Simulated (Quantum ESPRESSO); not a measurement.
**SiC: 7 runs along one coordinate**

System: SiC (4 atoms in the cell).
Method: Kohn-Sham DFT of a periodic cell, PBE, SSSP 1.3 efficiency PBE, no spin polarisation (Quantum ESPRESSO 7.5).

The 7 runs differ only in the geometry, by an even scaling of the cell at fixed fractional positions. The structure derives from an entry of the Crystallography Open Database.

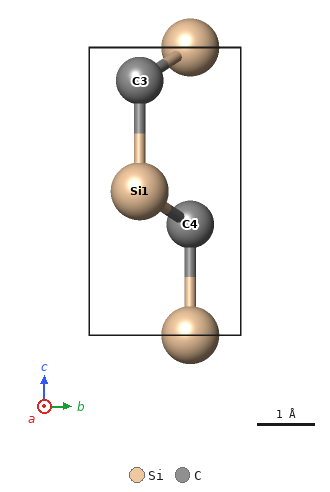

Figure 1. The structure of run 4 (ball-and-stick view of the cell of the calculation, along the a axis; atoms are numbered from 1 in the order of the input).

### Input of run 4
```
&CONTROL
  calculation = 'scf'
  prefix = 'pwscf'
  outdir = './tmp'
  pseudo_dir = './pseudo'
  tprnfor = .true.
  tstress = .true.
  disk_io = 'nowf'
/
&SYSTEM
  ibrav = 0
  nat = 4
  ntyp = 2
  ecutwfc = 55
  ecutrho = 440
  nbnd = 14
  occupations = 'smearing'
  smearing = 'fd'
  degauss = 0.00367493
/
&ELECTRONS
  conv_thr = 8d-10
  electron_maxstep = 120
  mixing_beta = 0.5
/
ATOMIC_SPECIES
Si    28.0850 Si.pbe-n-rrkjus_psl.1.0.0.UPF
C     12.0110 C.pbe-n-kjpaw_psl.1.0.0.UPF
CELL_PARAMETERS angstrom
   3.0760000000    0.0000000000    0.0000000000
  -1.5380000000    2.6638941420    0.0000000000
   0.0000000000    0.0000000000    5.0480000000
ATOMIC_POSITIONS crystal
Si     0.6666666667    0.3333333333    0.5000000000
Si     0.3333333333    0.6666666667    0.0000000000
C      0.6666666667    0.3333333333    0.8850000000
C      0.3333333333    0.6666666667    0.3850000000
K_POINTS automatic
10 10 5 0 0 0
```

Command:
```bash
OMP_NUM_THREADS=1 pw.x -in pw.in > pw.out
```

Run 6 differs from it as follows:
```diff
-   3.0760000000    0.0000000000    0.0000000000
-  -1.5380000000    2.6638941420    0.0000000000
-   0.0000000000    0.0000000000    5.0480000000
+   3.1164783262    0.0000000000    0.0000000000
+  -1.5582391631    2.6989494007    0.0000000000
+   0.0000000000    0.0000000000    5.1144286705
```

### Results, with one run withheld

| run | volume per atom (Å³) | free energy per atom, from the lowest run given (meV) | pressure (GPa) | gap on the mesh (eV) |
| --- | --- | --- | --- | --- |
| 1 | 9.721 | 47.07 | 19.84 | 2.37 |
| 2 | 9.927 | 25.18 | 14.00 | 2.41 |
| 3 | 10.134 | 10.47 | 8.71 | 2.45 |
| 4 | 10.341 | 2.27 | 3.90 | 2.48 |
| 5 | 10.548 | 0.00 | −0.46 | 2.51 |
| 6 | 10.755 | ? | ? | ? |
| 7 | 10.961 | 11.03 | −8.00 | 2.48 |

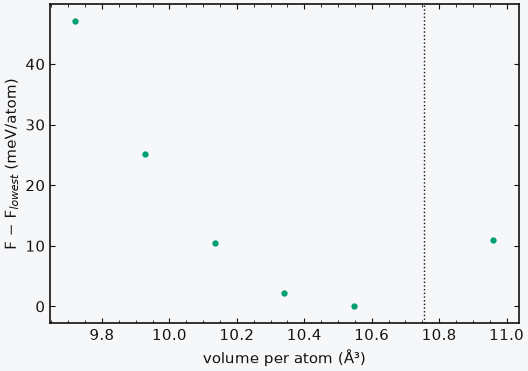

Figure 2. Free energy per atom of the runs given; the dotted line marks run 6.

Fit the runs given and predict run 6.

A cubic polynomial in V^(−2/3) (the Birch–Murnaghan form), fitted to the 6 runs given, misses them by at most 0.02 meV per atom. With x = V^(−2/3) − 0.21181 Å⁻², it reads F = 4.7894 + 2644.7 x + 3.6406e+05 x² + 57875 x³ (meV per atom). At run 6 it gives 3.11 meV per atom, and the run itself gives 3.08. The slope of the fit gives a pressure −dF/dV of −4.35 GPa there, and the run prints −4.41 GPa. The two needn't agree exactly: the fit is approximate, and the printed stress carries an error of its own. The fit has its minimum at 10.528 Å³ per atom, where V d²F/dV² gives 213 GPa. Cell shape and fractional positions are held, so this is the stiffness under even scaling; the relaxed bulk modulus wasn't computed. The gap on the mesh lies between 2.37 eV (run 1) and 2.52 eV (run 6); run 6 has 2.52 eV. These are gaps of this functional on this mesh, which can miss the band edges; they aren't the measured gap.

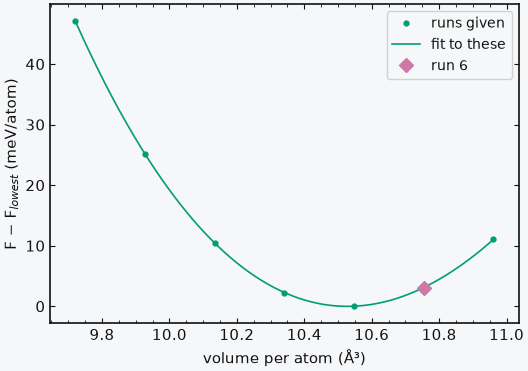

Figure 3. The fit and the withheld run.

### Some lines of the output (run 6)
```
[...]
     number of k points=    42  Fermi-Dirac smearing, width (Ry)=  0.0037
     total energy              =     -59.56554627 Ry
     total energy              =     -59.77748322 Ry
     total energy              =     -59.78112541 Ry
     total energy              =     -59.78165945 Ry
     total energy              =     -59.78212455 Ry
     total energy              =     -59.78213520 Ry
     total energy              =     -59.78213516 Ry
     total energy              =     -59.78213530 Ry
     the Fermi energy is    10.1984 ev
!    total energy              =     -59.78213530 Ry
     The total energy is F=E-TS. E is the sum of the following terms:
     Computing stress (Cartesian axis) and pressure
          total   stress  (Ry/bohr**3)                   (kbar)     P=      -44.12
```

Run times: 7 timed runs behind this (PBE single point; inputs of 4 atoms) took 22 to 28 s of wall time each (median 27 s), on one thread of Arm Neoverse V1. The hosts were shared, so the times are rough.
